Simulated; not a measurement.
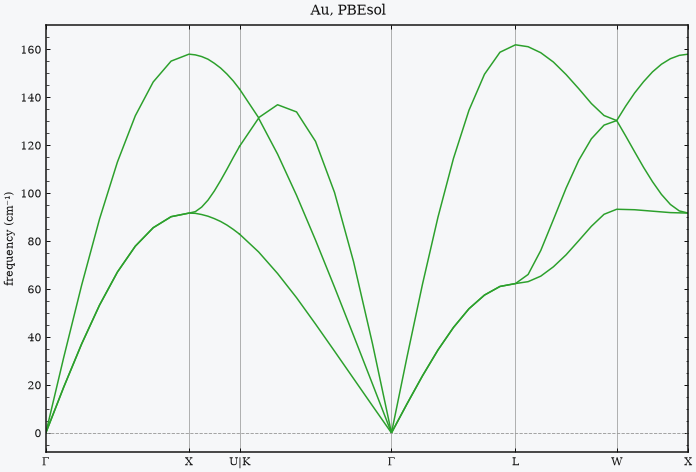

The figure shows the phonon dispersion along Γ–X–U|K–Γ–L–W–X for Au, space group Fm-3m (No. 225). Imaginary frequencies are drawn as negative.

Starting cell:
```cif
data_structure
_symmetry_space_group_name_H-M 'P 1'
_symmetry_Int_Tables_number 1
_cell_length_a 2.8680
_cell_length_b 2.8680
_cell_length_c 2.8680
_cell_angle_alpha 60.000
_cell_angle_beta 60.000
_cell_angle_gamma 60.000
_cell_volume 16.68
loop_
_atom_site_label
_atom_site_type_symbol
_atom_site_fract_x
_atom_site_fract_y
_atom_site_fract_z
_atom_site_occupancy
Au1 Au 0.00000 0.00000 0.00000 1
```

How it was computed, with an electronic-structure code: harmonic phonon frequencies at points of high symmetry, interpolated from the force constants of a q mesh with the long-range term in polar insulators, imaginary frequencies are negative; plane waves with PAW datasets, Γ-centred k mesh. Level: PBEsol, no spin polarisation.

```
                            setting            value
                        wave cutoff           420 eV
                             k mesh         20×20×20
                        occupations      Fermi–Dirac
                     smearing width          0.15 eV
volume relative to the relaxed cell             0.98
                      phonon method  linear response
                             q mesh            2×2×2
```

This calculation gives: highest frequency on the path 161.9 cm⁻¹ and lowest frequency at U 82.9 cm⁻¹.

Now the cell is expanded by 4.1 % in volume, to 17.36 Å³/atom. What happens?

The highest frequency on the path falls from 161.9 to 143.8 cm⁻¹ (−11 %) and the lowest frequency at U falls from 82.9 to 73.1 cm⁻¹ (−12 %). The shift of the highest frequency on the path amounts to a Grüneisen parameter of 2.96.

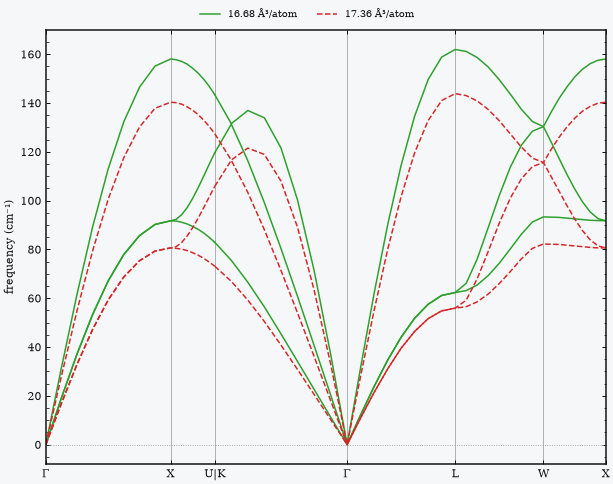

The two results together.

For both, limits of the calculation: metal sensitive to the k mesh.

Time and hardware: two timed runs behind this (PBEsol phonon) needed 52 s of wall time each, on one thread of Intel Xeon 6975P-C (Granite Rapids). Launch command: `dft run input.yaml --threads 1 --pin off --max-ram 3072MiB --backend cpu --events-out ev --progress --plain --runs-dir out`. The hosts were shared, and the program was a development build.
